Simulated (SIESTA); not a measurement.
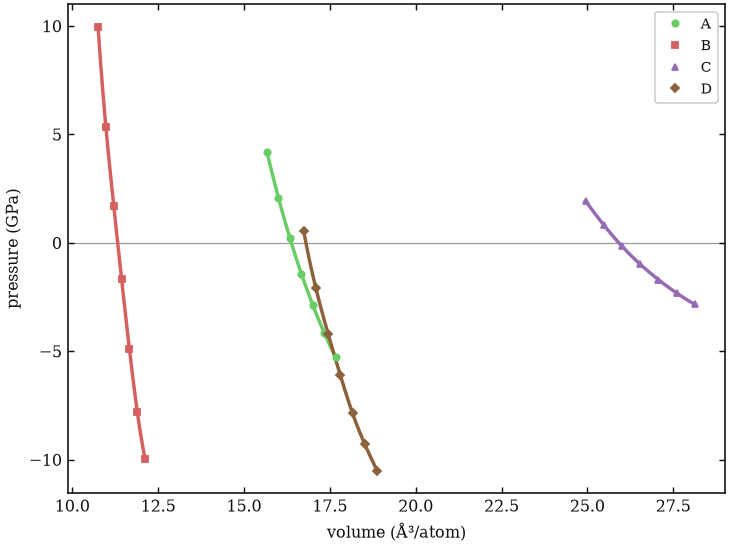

The figure shows the pressure against volume, with one curve for each element, for Ag, Al, Cu and In (all in space group P6_3/mmc (No. 194)). The labels are replaced by letters.

How it was computed, with SIESTA 5.4.2: DFT in numerical atomic orbitals with pseudopotentials, no spin polarisation; energies at scaled volumes of the given cell, shape and fractions fixed, counted from the fit's minimum, third-order Birch-Murnaghan fit. Level: PBEsol.

- occupations: Fermi–Dirac
- smearing width: 0.05 eV
- potentials: PseudoDojo 0.4 standard, converted to PSML, two zetas on semicore shells

> Which letter stands for which compound?

A: Al; B: Cu; C: In; D: Ag.

Caveats: the fit and the printed pressures may not fully agree, or the minimum may lie near the end of the range (Ag); mulliken charges of long orbitals; short basis over semicore shells (Cu, Ag); the atomic fractions, and in a volume scan the shape, are frozen while scaling, which makes layered, chain and framework solids too stiff.

Cost: 4 timed runs behind this (PBEsol equation of state; inputs of 2 atoms) took 4.1 to 8 min of wall time each, on one thread of Arm Neoverse V1 or Arm Neoverse V2. The hosts were shared, so the times are rough.
